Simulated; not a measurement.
**A Fermi-surface study of MnPt3 in space group Pm-3m**

Input file:

```yaml
crystal:
  lattice:
    - [3.9, 0.0, 0.0]
    - [0.0, 3.9, 0.0]
    - [0.0, 0.0, 3.9]
  atoms:
    - { symbol: Mn, position: [0.0, 0.0, 0.0], spin: 4.0 }
    - { symbol: Pt, position: [0.0, 0.5, 0.5] }
    - { symbol: Pt, position: [0.5, 0.0, 0.5] }
    - { symbol: Pt, position: [0.5, 0.5, 0.0] }
basis:
  ecutwfc: 420
kpoints:
  mp_grid: { grid: [10, 10, 10] }
hamiltonian:
  xc: pbe
scf:
  occupations: { method: gaussian, width: 0.05 }
output:
  forces: true
  eigenvalues: true
  eigenstates:
    nscf_kmesh: { grid: [30, 30, 30] }
    top_band: c6
    de_dk: true
    localisation: true
  stress: true
  populations: true
checkpoint:
  write: ck
  compress: false
  write_wavefunctions: false
  write_every: 100000
magnetization:
  spin_polarized: true
```

Run with:

```sh
dft run input.yaml --threads 1 --pin off --max-ram 3072MiB --backend cpu --events-out ev --progress --plain --runs-dir out
```

Computed with DFT PBE, scalar-relativistic, plane waves, PAW; levels and slopes on a dense k mesh at the converged density. Collinear spin polarisation. Mesh 30×30×30, interpolated with the band slopes. Cell and positions as given, without relaxation (residual pressure 5 GPa).

Part 1: The sheets

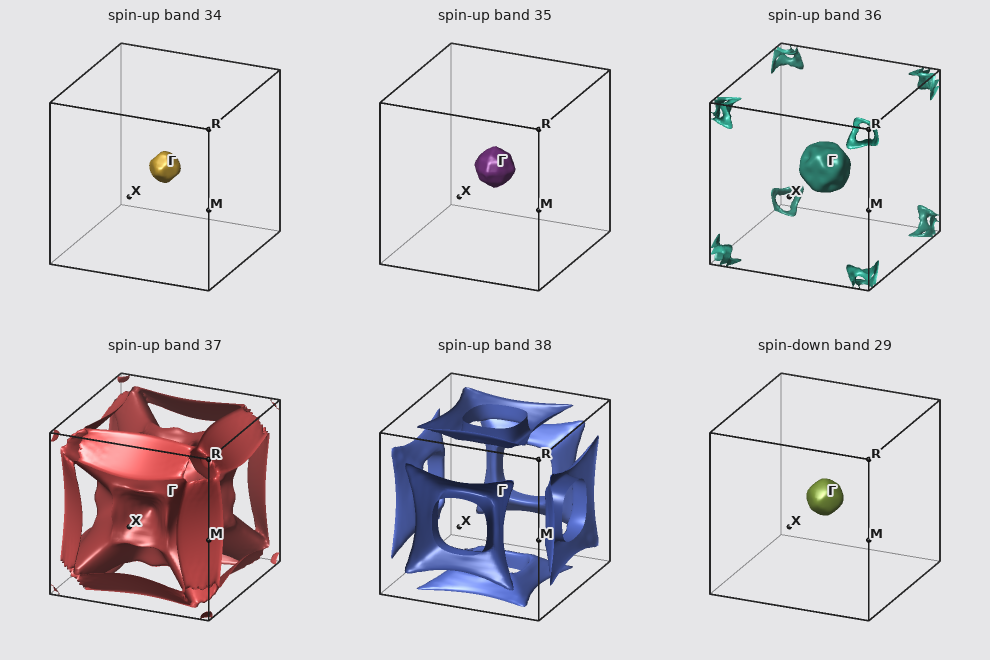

The figure shows the computed Fermi surface of this crystal. Each panel holds one band. The brighter face of a sheet looks towards empty states. Only the first six of 10 bands are drawn.

**What does each sheet look like, and where are the electron and hole pockets?**

Ten bands cross the Fermi level; this is a three-dimensional metal.

Spin-up band 34: one hole pocket centred at Γ (0.25 % of the zone).
Spin-up band 35: one hole pocket centred at Γ (0.58 % of the zone).
Spin-up band 36: one hole pocket centred at Γ (1.2 % of the zone) and one hole pocket in a ring or shell around R (0.32 % of the zone).
Spin-up band 37: one electron pocket centred at R (0.06 % of the zone) and a multiply connected open sheet, with filled and empty regions both running through the repeated zones in all directions (the band is filled at R and X and empty at Γ and M).
Spin-up band 38: three electron pockets in a ring or shell around X (each 2.8 % of the zone).
Spin-down band 29: one hole pocket centred at Γ (0.52 % of the zone).
A pocket cut by a face of the zone is counted once with the part on the opposite face.

**What does the calculation give for N(E_F) and the Drude plasma frequency?**

The density of states at the Fermi level is 3.2 states/eV per primitive cell. The intraband plasma frequency is 5.7 eV in all directions.

Part 2: The two spins

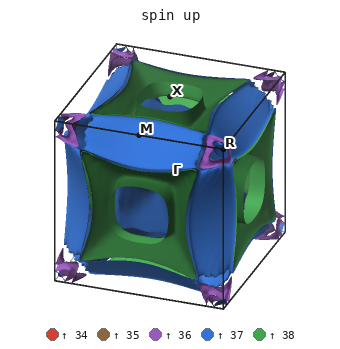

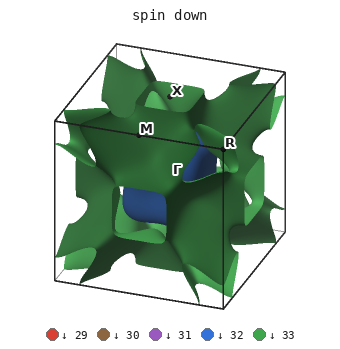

Spin-resolved Fermi surfaces of this crystal; the net moment is 4.2 μB per cell, and spin up is the majority channel.

**How do the two spin channels differ at the Fermi level?**

Spin up has five and spin down five bands crossing, with 1.9 and 1.3 states/eV per cell, so (N↑ − N↓)/(N↑ + N↓) = 0.19.

Part 3: Speeds

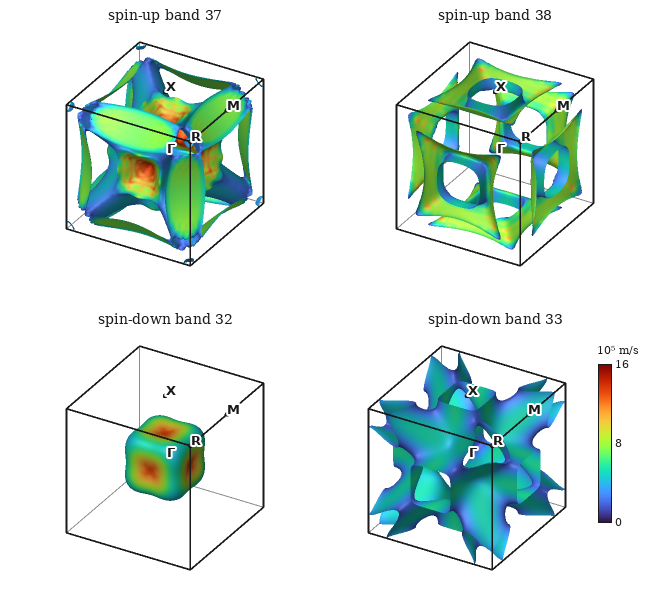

Fermi surface of this crystal (the four sheets of greatest area among ten bands), coloured by the Fermi speed.

**Give the range and mean of the Fermi speed for each band.**

Spin-up band 37: 2.3 to 12 × 10⁵ m/s over most of the sheet, 4.6 × 10⁵ m/s on average over states. Spin-up band 38: 3.1 to 9.4 × 10⁵ m/s over most of the sheet, 5.8 × 10⁵ m/s on average over states. Spin-down band 32: 4.5 to 13 × 10⁵ m/s over most of the sheet, 6.7 × 10⁵ m/s on average over states. Spin-down band 33: 1.9 to 5.7 × 10⁵ m/s over most of the sheet, 3.8 × 10⁵ m/s on average over states.

Part 4: Cuts and bands

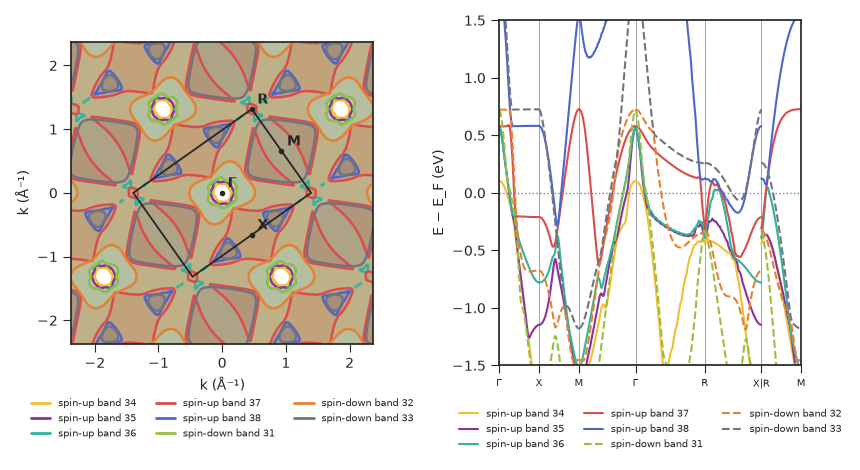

This crystal: cut through the Fermi surface in the plane through Γ, R and M, filled states shaded, and the bands that cross the Fermi level. Of the ten bands that cross, the eight with the highest density of states are drawn and listed.

**For each band, read its level at the labelled points (eV from the Fermi level).**

```csv
band,Γ,R,M,X
spin-up band 34,+0.10,−0.44,below,below
spin-up band 35,+0.58,−0.39,below,−1.15
spin-up band 36,+0.58,−0.39,below,−0.78
spin-up band 37,+0.58,−0.31,+0.73,−0.21
spin-up band 38,above,+0.12,above,+0.58
spin-down band 31,+0.72,−0.33,below,below
spin-down band 32,+0.72,−0.33,−1.45,−0.68
spin-down band 33,above,+0.26,−1.18,+0.73
```

Negative values are filled states; "above" and "below" lie outside the plotted window.

The run ends with a net moment of 4.2 μB a cell, the order reached from its starting moments, not necessarily the lowest. Spin-orbit coupling is left out; with Pt it can split, shift or remove sheets. Necks and pockets thinner than about two mesh steps aren't resolved, so separate pockets may in truth be joined.

Cost: 3.6 min on 1 thread of AMD EPYC 7R43 64-Core Processor (Zen 3), with other jobs on the host, peak memory 1.8 GiB.
